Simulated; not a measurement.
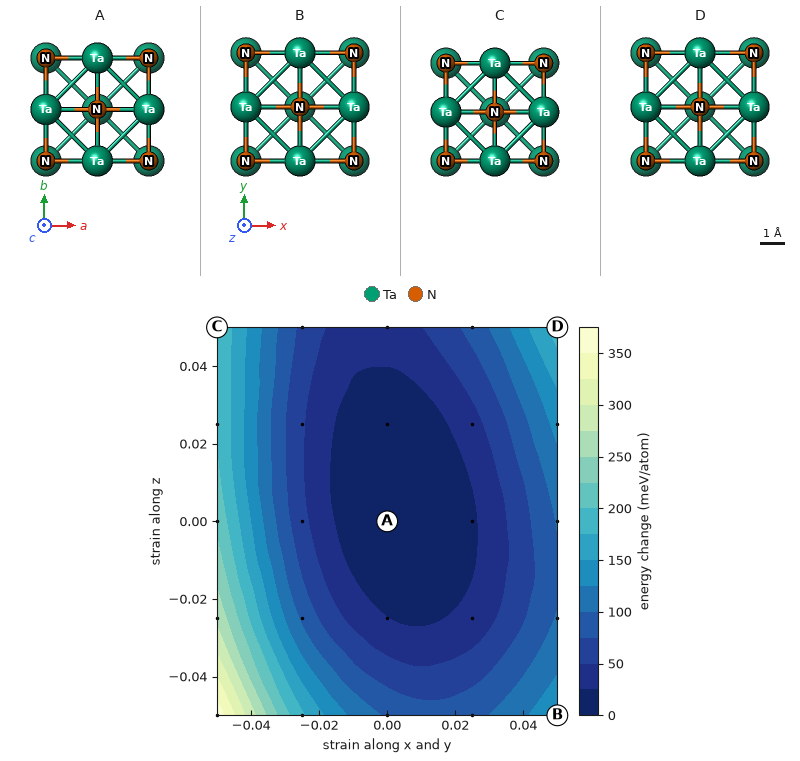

Energy scan for a crystal of TaN (Fm-3m), in which the cell is strained equally along x and y and separately along z, with the atoms kept at their fractional coordinates. x, y and z are the Cartesian axes of the input. The map is interpolated between the computed points (dots). The lettered frames are marked on it. Style: ball-and-stick. Shown: the conventional cell (4 times the calculation's cell), along the c axis. Lengths and directions refer to the drawn axes.

Computed with an electronic-structure code, DFT PBEsol, scalar-relativistic, plane waves, PAW. Set-up: plane-wave cutoff 420 eV; k-point mesh 18 × 18 × 18; occupations gaussian; smearing width 0.15 eV; no spin polarisation. Energies (free energies at the smearing named) are counted from the cell as listed in its source, which wasn't relaxed.

> Where is the lowest point of the map, and what else does it tell?

In pairs of (strain along x and y; strain along z): the lowest computed point lies at (0.000, 0.000) (0 meV/atom), the highest at (−0.050, −0.050) (366 meV/atom). The valley is tilted: raising the in-plane strain is made harder by raising the strain along z. Over the ranges scanned the energy rises more along the first axis, the in-plane strain. The pressure runs from −35.5 GPa at (0.050, 0.050) to 85.2 GPa at (−0.050, −0.050). The frames lie at A (0.000, 0.000): 0 meV/atom, B (0.050, −0.050): 144 meV/atom, C (−0.050, 0.050): 198 meV/atom, D (0.050, 0.050): 187 meV/atom.

Cost: 25 of the runs behind this (PBEsol single point; inputs of 2 atoms) took 3.1 to 24 s of wall time each (median 20 s), on one thread of Intel Xeon Platinum 8488C (Sapphire Rapids) or Intel Xeon at 2.5 GHz (Skylake/Cascade Lake). Launch command: `dft run input.yaml --threads 1 --pin off --max-ram 2560MiB --backend cpu --events-out ev --progress --plain --runs-dir out`. The hosts were shared, and the program was a development build.
